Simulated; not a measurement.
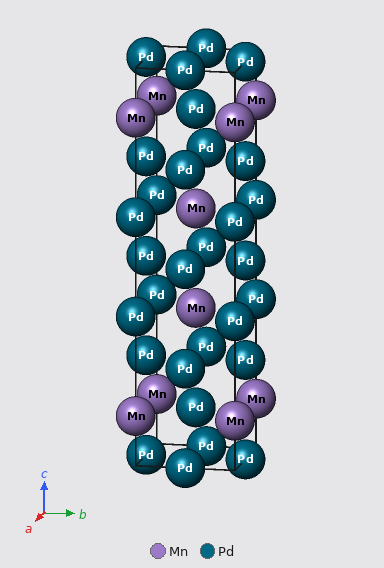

The image is a spheres-only drawing of a crystal, viewed slightly off an axis. Lines trace the edges of the conventional unit cell. Cell: a = 3.92 Å, b = 3.92 Å, c = 15.74 Å, α = 90.00°, β = 90.00°, γ = 90.00°.

It derives from a structure as deposited in the Crystallography Open Database. Earlier steps of the study may have refined or changed the cell and positions. The program was used for an electronic-structure calculation on it.

### Give a description of the structure.

It has the composition MnPd3. The lattice is body-centred tetragonal and the space group I4/mmm (No. 139). In the cell are 4 Mn, 12 Pd, which makes 4 formula units. Mn is coordinated by twelve Pd in a cuboctahedral arrangement at about 2.8 Å. The Pd atoms are each bonded to eight Pd and four Mn in a cuboctahedral arrangement (about 2.8 Å to Pd, 2.8 Å to Mn).

Run with an electronic-structure code, DFT PBE, scalar-relativistic, plane waves, PAW and these settings: E_cut = 420 eV, k-points about 0.16 Å⁻¹ apart, Gaussian smearing of 0.1 eV, collinear spins.

### Which atoms carry magnetic moments in this run, and how do they order?

The state reached is antiferromagnetic. Sizes: Mn 3.9 μB; net moment 0.0 μB in the run's cell of 8 atoms.

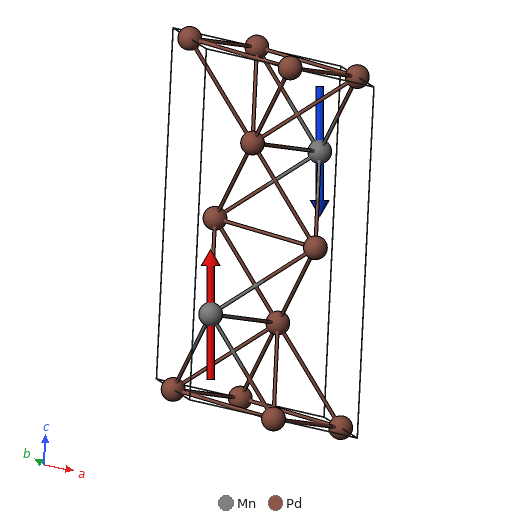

Site moments above 0.25 μB as arrows, small induced ones on non-metal atoms left out (red along the largest or up, blue against, purple across). The run's cell of 8 atoms is drawn in a reduced setting, so axes and origin can differ from the first picture.

### What does the calculation say: metal or gapped?

No gap: in this calculation bands cross the Fermi level.

### What are the atomic charges by Bader's partition?

Mn +0.88 e; Pd -0.29 e.

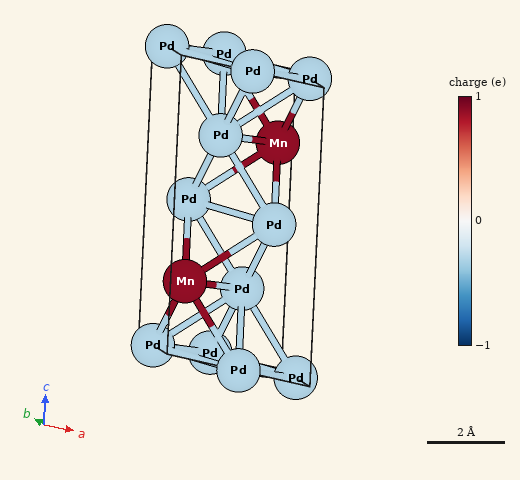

The atoms coloured by those charges. The run's cell of 8 atoms is drawn in a reduced setting, so axes and origin can differ from the first picture.

### Can this geometry be taken as optimised?

Yes. All forces vanish to within 0.01 eV/Å. The pressure is 0.0 GPa, close to zero.

Run time: the run behind this (8 atoms in its input, 2 SCF iterations) took 8.2 min of wall time on 4 threads of Arm Neoverse V1, with a peak memory of 3.5 GiB. Command: `dft run input.yaml --threads 4 --pin off --max-ram 8192MiB --backend cpu --events-out ev --progress --plain --runs-dir out`. The host was shared, and the program was a development build.
